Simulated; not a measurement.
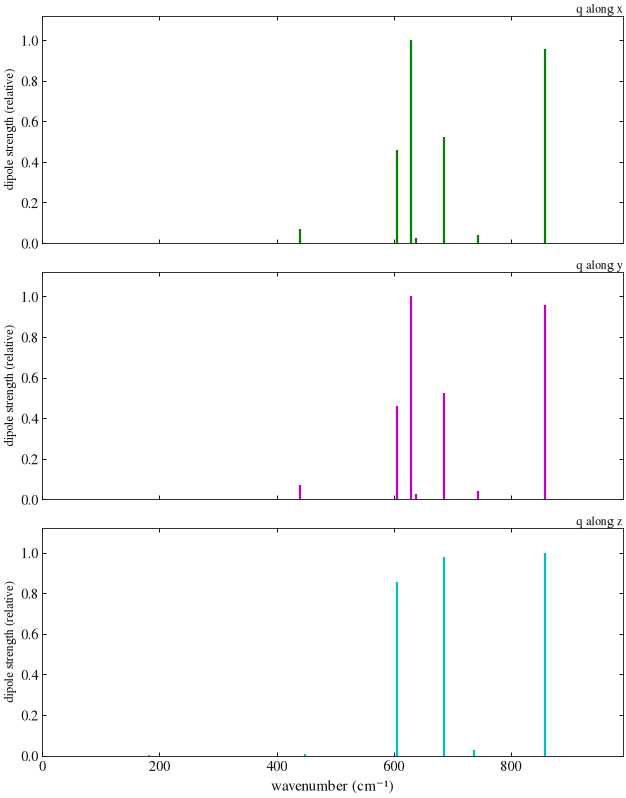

The plot gives the computed polar optical modes, transverse and longitudinal, for each direction of approach to the zone centre for AlGaN₂, space group P3m1 (No. 156). Each panel is scaled to its strongest line.

The given structure:
```
Al Ga N
1.0
     3.08703    0.00000    0.00000
    -1.54352    2.67345    0.00000
     0.00000    0.00000    4.99795
Al Ga N
1 1 2
Direct
  0.00000 0.00000 0.99968
  0.66667 0.33333 0.49710
  0.66667 0.33333 0.11270
  0.00000 0.00000 0.62693
```

How it was computed, with an electronic-structure code: optical phonons of an insulator on the approach to the zone centre along x, y and z with the field of polar modes, imaginary frequencies are negative; plane waves with PAW datasets. Level: LDA, no spin polarisation.

- wave cutoff: 420 eV
- k mesh: 12×12×6
- occupations: fixed
- pressure: 7 GPa

### Where do the polar lines stronger than 2 % of the strongest lie for each direction?

Along x the polar lines lie at 439.5, 606.4, 630.5, 638.3, 685.6, 744.9, 858.2 cm⁻¹; along y the polar lines lie at 439.5, 606.4, 630.5, 638.3, 685.6, 744.9, 858.2 cm⁻¹; along z the polar lines lie at 606.4, 685.6, 737.2, 857.8 cm⁻¹.

The computed values:

| at | frequency (cm⁻¹) | degeneracy | dipole strength ((D/Å)²/amu) |
| --- | --- | --- | --- |
| x | 183.0 | 1 | 0.011 |
| x | 183.2 | 1 | 0.003 |
| x | 439.5 | 1 | 2.03 |
| x | 606.4 | 1 | 13.5 |
| x | 630.5 | 1 | 29.4 |
| x | 638.3 | 1 | 0.714 |
| x | 685.6 | 1 | 15.4 |
| x | 744.9 | 1 | 1.24 |
| x | 858.2 | 1 | 28.2 |
| y | 183.0 | 1 | 0.011 |
| y | 183.2 | 1 | 0.003 |
| y | 439.5 | 1 | 2.03 |
| y | 606.4 | 1 | 13.5 |
| y | 630.5 | 1 | 29.4 |
| y | 638.3 | 1 | 0.714 |
| y | 685.6 | 1 | 15.4 |
| y | 744.9 | 1 | 1.24 |
| y | 858.2 | 1 | 28.2 |
| z | 183.0 | 2 | 0.021 |
| z | 448.6 | 1 | 0.3 |
| z | 606.4 | 2 | 27 |
| z | 685.6 | 2 | 30.8 |
| z | 737.2 | 1 | 0.858 |
| z | 857.8 | 1 | 31.6 |

Cost: the LDA phonon run behind this needed 2.7 min of wall time on one thread of Intel Xeon 6975P-C (Granite Rapids), with a peak memory of 1.4 GiB. The command was `dft run input.yaml --threads 1 --pin off --max-ram 3072MiB --backend cpu --events-out ev --progress --plain --runs-dir out`. The host was shared with other jobs. The program was a development build.
